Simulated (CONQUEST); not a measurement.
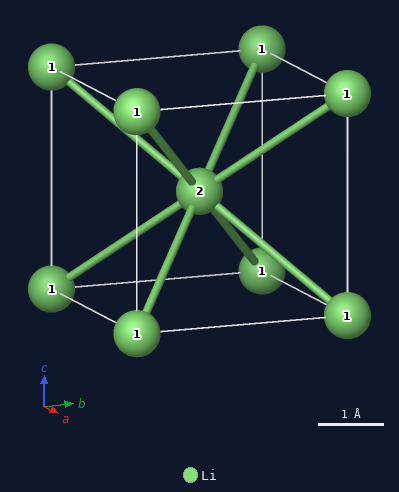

Fig. 1: The input geometry (ball-and-stick view of the cell of the calculation, seen slightly off an axis; atoms are numbered from 1 in the order of the input).

Geometry relaxation, with input and output: Li (part 1 of 2)

The run: geometry relaxation of Li (Im-3m, 2 atoms in the cell). Method and program: Kohn-Sham DFT of a periodic cell, PBE with D2, PseudoDojo NC PBE, no spin polarisation (CONQUEST 1.3).

The structure derives from an entry of the Crystallography Open Database.

### Input
```
IO.Title Li
IO.Coordinates coords.dat
IO.FractionalAtomicCoords T
IO.Iprint 2
IO.Iprint_init 1
General.NumberOfSpecies 1
General.PseudopotentialType hamann
General.DFT_D2 T
AtomMove.TypeOfRun cg
Grid.GridCutoff 120
DM.SolutionMethod diagon
Diag.MPMesh T
Diag.GammaCentred T
Diag.MPMeshX 4
Diag.MPMeshY 4
Diag.MPMeshZ 4
Diag.kT 0.00183747
minE.SCTolerance 1e-6
SC.MaxIters 100
IO.AtomChargeOutput T
AtomMove.NumSteps 25
AtomMove.WriteExtXYZ T
AtomMove.OutputFreq 1
AtomMove.WriteXSF F
AtomMove.MaxForceTol 1e-3
AtomMove.OptCell T
AtomMove.OptCellMethod 3
AtomMove.StressTolerance 0.2
AtomMove.CGLineMin safe
%block ChemicalSpeciesLabel
1 6.940 Li
%endblock
```

Machine: 1 thread of Intel Xeon (Granite Rapids), 192 GiB of memory available, shared host.

Launch command:
```bash
Conquest
```

### What the program printed
```
Simulation cell dimensions:     6.6316 a0 x     6.6316 a0 x     6.6316 a0

      Atomic coordinates (a0)
         Atom         X         Y         Z  Species
            1    0.0000    0.0000    0.0000        1
            2    3.3158    3.3158    3.3158        1

         Monkhorst-Pack mesh:   4 x   4 x   4 gamma-centred
        This calculation includes non-local pseudopotentials,
         with a maximum core radius of     10.08002921

    Job title: Li
    Job to be run: Combined CG atomic and cell relaxation

    Ground state search:
      Support functions represented with PAO basis
      1:1 PAO to SF mapping
      Non-spin-polarised electrons
      Solving for the K matrix using diagonalisation
      Using Fermi-Dirac smearing

    Integration grid size:     36 x   36 x   36

    Integration grid spacing:  0.184 a0 x 0.184 a0 x 0.184 a0

    Number of species:  1
    --------------------------------------------------------
    |   #  mass (au)  Charge (e)  SF Rad (a0)  NSF  Label  |
    --------------------------------------------------------
    |   1      6.940       3.000       10.316    6  Li     |
    --------------------------------------------------------
          SCF tolerance:                 0.00000100
          SCF iterations:               100

    The functional used will be GGA PBE96

           radial cut-off to be used is taken to be max PAO cut-off radius for this species:   10.080029

           greatest ang. mom. for making density from PAOs:  1
    Minimum blocs/proc is      729. Maximum blocs/proc is      729
    set_atom_dens: In set_atomic_density, electrons :       6.000000000000
 matrix_size & matrix_size_padH =           12          12

    Screened ion int: energy:      -7.133048897009 Ha

    full_cg_run: starting relaxation with safemin line minimisation
    full_cg_run: tolerance:   0.0010Ha/a0 maximum steps:   25
      PulayMixSC: Starting Pulay mixing, A_up =  0.500 A_dn =  0.500
      PulayMixSC: Spin non-polarised calculation.
          Harris-Foulkes Energy            :       -14.406736890809784 Ha
          Free Energy (E-TS)               :       -14.407570275324797 Ha
      PulayMixSC: Pulay iteration     1 residual:              0.26044E-02
          Harris-Foulkes Energy            :       -14.406442283613442 Ha
          Free Energy (E-TS)               :       -14.407275600349806 Ha
      PulayMixSC: Pulay iteration     2 residual:              0.12195E-02
          Harris-Foulkes Energy            :       -14.406356448748923 Ha
          Free Energy (E-TS)               :       -14.407189709115016 Ha
      PulayMixSC: Pulay iteration     3 residual:              0.27529E-04
          Harris-Foulkes Energy            :       -14.406356436579845 Ha
          Free Energy (E-TS)               :       -14.407189696669580 Ha
      PulayMixSC: Pulay iteration     4 residual:              0.89747E-06
      PulayMixSC: Reached SCF tolerance of  0.89747E-06 after      4 iterations
      | Number of electrons      =         6.000067
      | GS Energy as E-(1/2)TS   =       -14.406773066624712 Ha
      | Free Energy as E-TS      =       -14.407189696669580 Ha
      |* Harris-Foulkes energy   =       -14.406356436579845 Ha
      |* DFT total energy        =       -14.406356436527883 Ha

      force: Forces on atoms (Ha/a0)
      force:  Atom   X              Y              Z
      force:     1  -0.0000000000   0.0000000000  -0.0000000000
      force:     2  -0.0000000000  -0.0000000000   0.0000000000

      force: Maximum force :        0.00000000(Ha/a0) on atom         1 in z direction
      force: Force Residual:        0.00000000 Ha/a0
      force: Total stress:          1.84390480     1.84390480     1.84390480 GPa
      force: Average pressure:     -1.84390480 GPa

      get_E_and_F: Change in energy during last step of electronic optimisation:  0.12169E-07

    GeomOpt - Iter:    0 MaxF:   0.00000000 Ha/a0 H:     -14.40635644 Ha MaxS:   1.84390480 GPa

WARNING:  Maximum force below threshold; consider only optimising cell

      safemin_full: seeking bracketing triplet of points

      PulayMixSC: Starting Pulay mixing, A_up =  0.500 A_dn =  0.500
      PulayMixSC: Spin non-polarised calculation.
          Harris-Foulkes Energy            :       -14.406559703663083 Ha
          Free Energy (E-TS)               :       -14.407393021978713 Ha
      PulayMixSC: Pulay iteration     1 residual:              0.36162E-03
          Harris-Foulkes Energy            :       -14.406554120195750 Ha
          Free Energy (E-TS)               :       -14.407387451901092 Ha
      PulayMixSC: Pulay iteration     2 residual:              0.16950E-03
          Harris-Foulkes Energy            :       -14.406552612950273 Ha
          Free Energy (E-TS)               :       -14.407385956798327 Ha
      PulayMixSC: Pulay iteration     3 residual:              0.30551E-05
          Harris-Foulkes Energy            :       -14.406552616527582 Ha
          Free Energy (E-TS)               :       -14.407385960606595 Ha
      PulayMixSC: Pulay iteration     4 residual:              0.18237E-07
      PulayMixSC: Reached SCF tolerance of  0.18237E-07 after      4 iterations
      | Number of electrons      =         6.000069
      | GS Energy as E-(1/2)TS   =       -14.406969288567089 Ha
      | Free Energy as E-TS      =       -14.407385960606595 Ha
      |* Harris-Foulkes energy   =       -14.406552616527582 Ha
      |* DFT total energy        =       -14.406552616526850 Ha
      get_E_and_F: Change in energy during last step of electronic optimisation: -0.35773E-08
      PulayMixSC: Starting Pulay mixing, A_up =  0.500 A_dn =  0.500
      PulayMixSC: Spin non-polarised calculation.
          Harris-Foulkes Energy            :       -14.406747351443851 Ha
          Free Energy (E-TS)               :       -14.407580758070443 Ha
      PulayMixSC: Pulay iteration     1 residual:              0.36709E-03
          Harris-Foulkes Energy            :       -14.406741062417831 Ha
          Free Energy (E-TS)               :       -14.407574479319447 Ha
      PulayMixSC: Pulay iteration     2 residual:              0.17201E-03
          Harris-Foulkes Energy            :       -14.406738961204693 Ha
          Free Energy (E-TS)               :       -14.407572387032044 Ha
      PulayMixSC: Pulay iteration     3 residual:              0.31178E-05
          Harris-Foulkes Energy            :       -14.406738965059715 Ha
          Free Energy (E-TS)               :       -14.407572391132760 Ha
      PulayMixSC: Pulay iteration     4 residual:              0.18528E-07
      PulayMixSC: Reached SCF tolerance of  0.18528E-07 after      4 iterations
      | Number of electrons      =         6.000067
      | GS Energy as E-(1/2)TS   =       -14.407155678096236 Ha
      | Free Energy as E-TS      =       -14.407572391132760 Ha
      |* Harris-Foulkes energy   =       -14.406738965059715 Ha
      |* DFT total energy        =       -14.406738965059047 Ha
      get_E_and_F: Change in energy during last step of electronic optimisation: -0.38550E-08
      PulayMixSC: Starting Pulay mixing, A_up =  0.500 A_dn =  0.500
      PulayMixSC: Spin non-polarised calculation.
          Harris-Foulkes Energy            :       -14.407104320199830 Ha
          Free Energy (E-TS)               :       -14.407937884499743 Ha
      PulayMixSC: Pulay iteration     1 residual:              0.74088E-03
          Harris-Foulkes Energy            :       -14.407080220910133 Ha
          Free Energy (E-TS)               :       -14.407913813372010 Ha
      PulayMixSC: Pulay iteration     2 residual:              0.34697E-03
          Harris-Foulkes Energy            :       -14.407073094030356 Ha
          Free Energy (E-TS)               :       -14.407906711834631 Ha
      PulayMixSC: Pulay iteration     3 residual:              0.63788E-05
          Harris-Foulkes Energy            :       -14.407073102088935 Ha
          Free Energy (E-TS)               :       -14.407906720438673 Ha
      PulayMixSC: Pulay iteration     4 residual:              0.68927E-07
      PulayMixSC: Reached SCF tolerance of  0.68927E-07 after      4 iterations
      | Number of electrons      =         6.000067
      | GS Energy as E-(1/2)TS   =       -14.407489911263804 Ha
      | Free Energy as E-TS      =       -14.407906720438673 Ha
      |* Harris-Foulkes energy   =       -14.407073102088935 Ha
      |* DFT total energy        =       -14.407073102086700 Ha
      get_E_and_F: Change in energy during last step of electronic optimisation: -0.80586E-08
      PulayMixSC: Starting Pulay mixing, A_up =  0.500 A_dn =  0.500
      PulayMixSC: Spin non-polarised calculation.
          Harris-Foulkes Energy            :       -14.407731806805341 Ha
          Free Energy (E-TS)               :       -14.408565758123242 Ha
      PulayMixSC: Pulay iteration     1 residual:              0.15242E-02
          Harris-Foulkes Energy            :       -14.407631728583874 Ha
          Free Energy (E-TS)               :       -14.408465754407525 Ha
      PulayMixSC: Pulay iteration     2 residual:              0.71258E-03
          Harris-Foulkes Energy            :       -14.407602624704968 Ha
          Free Energy (E-TS)               :       -14.408436718878182 Ha
      PulayMixSC: Pulay iteration     3 residual:              0.13608E-04
          Harris-Foulkes Energy            :       -14.407602643406099 Ha
          Free Energy (E-TS)               :       -14.408436738968170 Ha
      PulayMixSC: Pulay iteration     4 residual:              0.28638E-06
      PulayMixSC: Reached SCF tolerance of  0.28638E-06 after      4 iterations
      | Number of electrons      =         6.000067
      | GS Energy as E-(1/2)TS   =       -14.408019691187135 Ha
      | Free Energy as E-TS      =       -14.408436738968170 Ha
      |* Harris-Foulkes energy   =       -14.407602643406099 Ha
      |* DFT total energy        =       -14.407602643396562 Ha
      get_E_and_F: Change in energy during last step of electronic optimisation: -0.18701E-07
      PulayMixSC: Starting Pulay mixing, A_up =  0.500 A_dn =  0.500
      PulayMixSC: Spin non-polarised calculation.
          Harris-Foulkes Energy            :       -14.408587042917878 Ha
          Free Energy (E-TS)               :       -14.409422153398816 Ha
      PulayMixSC: Pulay iteration     1 residual:              0.32789E-02
          Harris-Foulkes Energy            :       -14.408134936571562 Ha
          Free Energy (E-TS)               :       -14.408970293136337 Ha
      PulayMixSC: Pulay iteration     2 residual:              0.15254E-02
          Harris-Foulkes Energy            :       -14.408005028588105 Ha
          Free Energy (E-TS)               :       -14.408840626605151 Ha
      PulayMixSC: Pulay iteration     3 residual:              0.32088E-04
          Harris-Foulkes Energy            :       -14.408004470721753 Ha
          Free Energy (E-TS)               :       -14.408840069562897 Ha
      PulayMixSC: Pulay iteration     4 residual:              0.13229E-05
          Harris-Foulkes Energy            :       -14.408004473868829 Ha
          Free Energy (E-TS)               :       -14.408840072868687 Ha
      PulayMixSC: Pulay iteration     5 residual:              0.24813E-06
      PulayMixSC: Reached SCF tolerance of  0.24813E-06 after      5 iterations
      | Number of electrons      =         6.000073
      | GS Energy as E-(1/2)TS   =       -14.408422273368757 Ha
      | Free Energy as E-TS      =       -14.408840072868687 Ha
      |* Harris-Foulkes energy   =       -14.408004473868829 Ha
      |* DFT total energy        =       -14.408004473860013 Ha
      get_E_and_F: Change in energy during last step of electronic optimisation: -0.31471E-08
      PulayMixSC: Starting Pulay mixing, A_up =  0.500 A_dn =  0.500
      PulayMixSC: Spin non-polarised calculation.
          Harris-Foulkes Energy            :       -14.408755499470335 Ha
          Free Energy (E-TS)               :       -14.409596903103786 Ha
      PulayMixSC: Pulay iteration     1 residual:              0.79062E-02
          Harris-Foulkes Energy            :       -14.406265671497106 Ha
          Free Energy (E-TS)               :       -14.407108955284572 Ha
      PulayMixSC: Pulay iteration     2 residual:              0.36354E-02
          Harris-Foulkes Energy            :       -14.405562517070134 Ha
          Free Energy (E-TS)               :       -14.406407735596153 Ha
      PulayMixSC: Pulay iteration     3 residual:              0.92189E-04
          Harris-Foulkes Energy            :       -14.405562274394271 Ha
          Free Energy (E-TS)               :       -14.406407528219052 Ha
      PulayMixSC: Pulay iteration     4 residual:              0.77313E-05
          Harris-Foulkes Energy            :       -14.405562396768371 Ha
          Free Energy (E-TS)               :       -14.406407654583367 Ha
      PulayMixSC: Pulay iteration     5 residual:              0.68554E-06
      PulayMixSC: Reached SCF tolerance of  0.68554E-06 after      5 iterations
      | Number of electrons      =         6.000084
      | GS Energy as E-(1/2)TS   =       -14.405985025675870 Ha
      | Free Energy as E-TS      =       -14.406407654583367 Ha
      |* Harris-Foulkes energy   =       -14.405562396768371 Ha
      |* DFT total energy        =       -14.405562396734293 Ha
      get_E_and_F: Change in energy during last step of electronic optimisation: -0.12237E-06

      safemin_full: Interpolating minimum

      PulayMixSC: Starting Pulay mixing, A_up =  0.500 A_dn =  0.500
      PulayMixSC: Spin non-polarised calculation.
          Harris-Foulkes Energy            :       -14.416953293965030 Ha
          Free Energy (E-TS)               :       -14.417791201036270 Ha
      PulayMixSC: Pulay iteration     1 residual:              0.12677E-01
          Harris-Foulkes Energy            :       -14.409992410732777 Ha
          Free Energy (E-TS)               :       -14.410828793270818 Ha
      PulayMixSC: Pulay iteration     2 residual:              0.58567E-02
          Harris-Foulkes Energy            :       -14.408003215038239 Ha
          Free Energy (E-TS)               :       -14.408838583095871 Ha
      PulayMixSC: Pulay iteration     3 residual:              0.13337E-03
          Harris-Foulkes Energy            :       -14.408002364236363 Ha
          Free Energy (E-TS)               :       -14.408837709671751 Ha
      PulayMixSC: Pulay iteration     4 residual:              0.19716E-04
          Harris-Foulkes Energy            :       -14.408002405874445 Ha
          Free Energy (E-TS)               :       -14.408837754126962 Ha
      PulayMixSC: Pulay iteration     5 residual:              0.10195E-05
          Harris-Foulkes Energy            :       -14.408002402959600 Ha
          Free Energy (E-TS)               :       -14.408837751066361 Ha
      PulayMixSC: Pulay iteration     6 residual:              0.73153E-08
      PulayMixSC: Reached SCF tolerance of  0.73153E-08 after      6 iterations
      | Number of electrons      =         6.000068
      | GS Energy as E-(1/2)TS   =       -14.408420077012980 Ha
      | Free Energy as E-TS      =       -14.408837751066361 Ha
      |* Harris-Foulkes energy   =       -14.408002402959600 Ha
      |* DFT total energy        =       -14.408002402959436 Ha

      force: Forces on atoms (Ha/a0)
      force:  Atom   X              Y              Z
      force:     1  -0.0000000000   0.0000000000  -0.0000000000
      force:     2  -0.0000000000  -0.0000000000   0.0000000000
```
